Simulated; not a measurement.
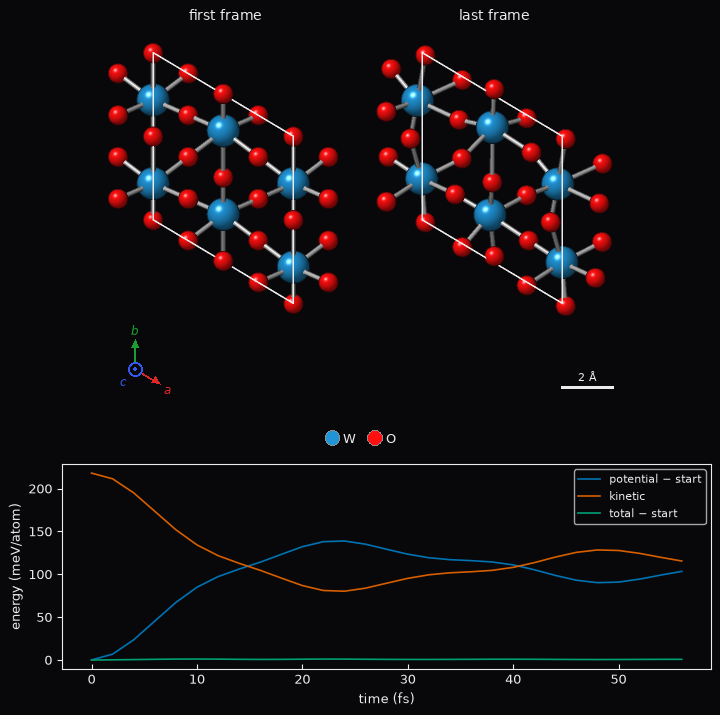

Molecular dynamics of a 16-atom cell of WO$_{3}$ (set up in P4/nmm), 56 fs long. A ball-and-stick model of the simulation cell, seen along the c axis. Bonds to atoms that aren't drawn are left out.

All numbers below come from an electronic-structure code, DFT PBE, scalar-relativistic, plane waves, PAW. Run with plane-wave cutoff 420 eV; k-point mesh 2 × 2 × 2; Fermi-Dirac smearing 0.155 eV; volume 1.06 times that of the reference crystal; constant energy (NVE); velocities drawn for 1800 K; time step 2 fs.

How well is the energy conserved, and can the run be trusted?

Answer. The total energy stays between 0 and 1.1 meV per atom of its start. A straight-line fit has a slope that amounts to +0.099 meV per atom over 56 fs (under 0.1 % of the mean kinetic energy), and the ripple about it is 0.7 % of the kinetic energy's fluctuation. With a drift under 2 % and a ripple under 7 %, the integration is accurate. Over the second half the temperature averages 923 K (spread ±100 K). The potential energy is still drifting at the end, so the run hasn't reached equilibrium. The potential energy in the second half lies on average 107 meV per atom above the first frame. The mean pressure there is −1.5 GPa.

Cost: 81 s on 4 threads of Intel(R) Xeon(R) Platinum 8259CL CPU @ 2.50GHz (Skylake/Cascade Lake) (shared host), peak memory 0.75 GiB.
